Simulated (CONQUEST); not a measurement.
SnO$_{2}$: single-point calculation at one volume of an equation of state

System: SnO$_{2}$ (P4₂/mnm, 6 atoms in the cell).
Method: Kohn-Sham DFT of a periodic cell, LDA, PseudoDojo NC LDA, no spin polarisation (CONQUEST 1.3).

The structure derives from an entry of the Crystallography Open Database. It belongs to a series of runs on one base structure; here: volume scaled by 0.96.

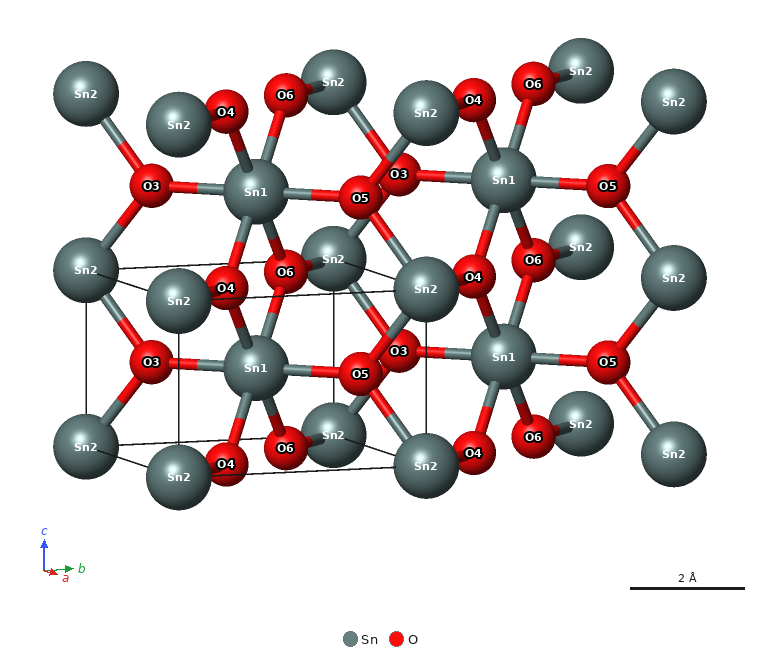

The structure as given in the input (ball-and-stick view of the cell of the calculation, set on other vectors, repeated 1 × 2 × 2, seen slightly off an axis; atoms are numbered from 1 in the order of the input). Near neighbours in the crystal (not all of them lie inside the picture): Sn has 6 O at 2.02 to 2.03 Å; O has 3 Sn at 2.02 to 2.03 Å.

Summary:

| quantity | value |
| --- | --- |
| outcome | converged |
| space group (tolerance 0.01 Å) | P4₂/mnm (136) |
| electrons treated | 52 |
| free energy | −6072.3465 eV |
| Fermi energy | −6.431 eV |
| gap on the k-point mesh | 1.40 eV |
| pressure | 15.50 GPa |
| largest force (length of the vector) | 0.320 eV/Å |
| hardware | 1 thread of Intel Xeon (Sapphire Rapids), 16 GiB of memory available, shared host |
| wall time | 1.9 min |
| peak memory | 1.1 GiB |

Notes:

The cell is under a pressure of 15.5 GPa at this level, so it is not at its equilibrium volume.

Input:
```
IO.Title SnO2
IO.Coordinates coords.dat
IO.FractionalAtomicCoords T
IO.Iprint 2
IO.Iprint_init 1
General.NumberOfSpecies 2
General.PseudopotentialType hamann
AtomMove.TypeOfRun static
AtomMove.FullStress T
Grid.PointsAlongX 36
Grid.PointsAlongY 60
Grid.PointsAlongZ 60
DM.SolutionMethod diagon
Diag.MPMesh T
Diag.GammaCentred T
Diag.MPMeshX 8
Diag.MPMeshY 6
Diag.MPMeshZ 6
Diag.kT 0.00183747
minE.SCTolerance 1e-6
SC.MaxIters 100
IO.AtomChargeOutput T
%block ChemicalSpeciesLabel
1 118.710 Sn
2 16.000 O
%endblock
```

Launched with:
```bash
OMP_NUM_THREADS=1 Conquest
```

Log:
```
Simulation cell dimensions:     5.9402 a0 x     8.8325 a0 x     8.8325 a0

      Atomic coordinates (a0)
         Atom         X         Y         Z  Species
            1    2.9701    4.4163    4.4163        1
            2    0.0000    0.0000    0.0000        1
            3    2.9701    1.7038    1.7038        2
            4    0.0000    6.1200    2.7125        2
            5    2.9701    7.1287    7.1287        2
            6    0.0000    2.7125    6.1200        2

         Monkhorst-Pack mesh:   8 x   6 x   6 gamma-centred
        This calculation includes non-local pseudopotentials,
         with a maximum core radius of      7.49378415

    Job title: SnO2
    Job to be run: static calculation

    Ground state search:
      Support functions represented with PAO basis
      1:1 PAO to SF mapping
      Non-spin-polarised electrons
      Solving for the K matrix using diagonalisation
      Using Fermi-Dirac smearing

    Integration grid size:     36 x   60 x   60

    Integration grid spacing:  0.165 a0 x 0.147 a0 x 0.147 a0

    Number of species:  2
    --------------------------------------------------------
    |   #  mass (au)  Charge (e)  SF Rad (a0)  NSF  Label  |
    --------------------------------------------------------
    |   1    118.710      14.000        7.755   18  Sn     |
    |   2     16.000       6.000        5.115   13  O      |
    --------------------------------------------------------
          SCF tolerance:                 0.00000100
          SCF iterations:               100

    LibXC version:  6. 2. 2
    Using the LDA functional Slater exchange
    Using the LDA functional Perdew & Wang

           radial cut-off to be used is taken to be max PAO cut-off radius for this species:    7.493784

           greatest ang. mom. for making density from PAOs:  2

           radial cut-off to be used is taken to be max PAO cut-off radius for this species:    4.856058

           greatest ang. mom. for making density from PAOs:  2
    Minimum blocs/proc is     2025. Maximum blocs/proc is     2025
    set_atom_dens: In set_atomic_density, electrons :      52.000000000000
 matrix_size & matrix_size_padH =           88          88

    Screened ion int: energy:    -169.886013063821 Ha

    new_SC_potl: Starting.  Tolerance:  0.10000E-05

    PulayMixSC: Starting Pulay mixing, A_up =  0.500 A_dn =  0.500
    PulayMixSC: Spin non-polarised calculation.
          Harris-Foulkes Energy            :      -223.367439899445571 Ha
          (TS=0 as O(N) or entropic contribution is negligible)
          DFT Total Energy                 :      -222.833005820334876 Ha
          Total number of electrons        :        51.999999999998934
    PulayMixSC: Pulay iteration     1 residual:              0.69101E-02
          Harris-Foulkes Energy            :      -223.184411628146563 Ha
          (TS=0 as O(N) or entropic contribution is negligible)
          DFT Total Energy                 :      -223.108959837428131 Ha
          Total number of electrons        :        52.000010244942331
    PulayMixSC: Pulay iteration     2 residual:              0.35901E-02
          Harris-Foulkes Energy            :      -223.156505388552034 Ha
          (TS=0 as O(N) or entropic contribution is negligible)
          DFT Total Energy                 :      -223.154305973248000 Ha
          Total number of electrons        :        52.000013936741134
    PulayMixSC: Pulay iteration     3 residual:              0.99144E-03
          Harris-Foulkes Energy            :      -223.154663192512658 Ha
          (TS=0 as O(N) or entropic contribution is negligible)
          DFT Total Energy                 :      -223.154591824576642 Ha
          Total number of electrons        :        52.000020841188118
    PulayMixSC: Pulay iteration     4 residual:              0.64998E-04
          Harris-Foulkes Energy            :      -223.154618117428640 Ha
          (TS=0 as O(N) or entropic contribution is negligible)
          DFT Total Energy                 :      -223.154613918214892 Ha
          Total number of electrons        :        52.000020700588856
    PulayMixSC: Pulay iteration     5 residual:              0.22541E-04
          Harris-Foulkes Energy            :      -223.154616591711886 Ha
          (TS=0 as O(N) or entropic contribution is negligible)
          DFT Total Energy                 :      -223.154616025195708 Ha
          Total number of electrons        :        52.000020947791974
    PulayMixSC: Pulay iteration     6 residual:              0.76298E-05
          Harris-Foulkes Energy            :      -223.154616324135475 Ha
          (TS=0 as O(N) or entropic contribution is negligible)
          DFT Total Energy                 :      -223.154616323604813 Ha
          Total number of electrons        :        52.000020940829060
    PulayMixSC: Pulay iteration     7 residual:              0.35214E-06
    PulayMixSC: Reached SCF tolerance of  0.35214E-06 after      7 iterations
      | Number of electrons      =        52.000021
      |* band energy as 2Tr[K.H] =       -36.842887195109171 Ha
      |  screened ion-ion energy =      -169.886013063820627 Ha
      |  Ha correction           =        -0.344827450252715 Ha
      |  XC correction           =       -16.080879108955170 Ha
      |* Harris-Foulkes energy   =      -223.154616324135475 Ha
      |* DFT total energy        =      -223.154616323604813 Ha
      |  estimated accuracy      =        -0.000000000530662 Ha

    force: Forces on atoms (Ha/a0)
    force:  Atom   X              Y              Z
    force:     1  -0.0000000000  -0.0000000000  -0.0000000000
    force:     2   0.0000000000  -0.0000000000  -0.0000000000
    force:     3  -0.0000000000   0.0043989460   0.0043989460
    force:     4   0.0000000000   0.0043989460  -0.0043989460
    force:     5  -0.0000000000  -0.0043989460  -0.0043989460
    force:     6  -0.0000000000  -0.0043989460   0.0043989460

    force: Maximum force :        0.00439895(Ha/a0) on atom         6 in z direction
    force: Force Residual:        0.00507947 Ha/a0
    force: Total stress:        -21.12493757     0.00000000     0.00000000 GPa
                             0.00000000   -12.69263342     0.00000000
                             0.00000000     0.00000000   -12.69263342
    force: Average pressure:     15.50340147 GPa

    force: Finished force
    get_E_and_F: Change in energy during last step of electronic optimisation:  0.26758E-06

    BIBLIOGRAPHY: Please consider citing the following references in the conquest.bib file

    CONQUEST:         Bowler2002pt, Miyazaki2004, Nakata2020
    Basis:            Bowler2019
    DM:               Bowler:2006xr
    Pseudopotentials: Hamann2013, Bowler2019
    XC references from LibXC:
      P. A. M. Dirac.,  Math. Proc. Cambridge Philos. Soc. 26, 376 (1930)
```

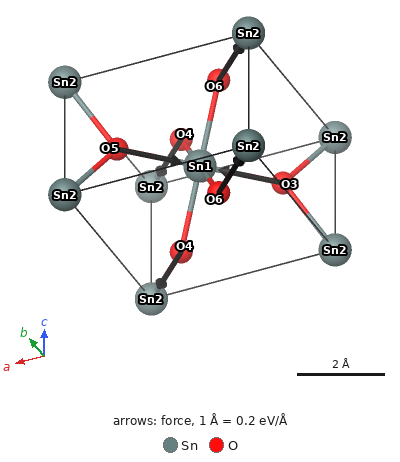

Forces on the atoms as black arrows (ball-and-stick view of the cell of the calculation, set on other vectors, seen at an oblique angle; atoms are numbered from 1 in the order of the input). The largest act on all 4 O atoms (0.32 eV/Å). The geometry is not a stationary point of this energy.
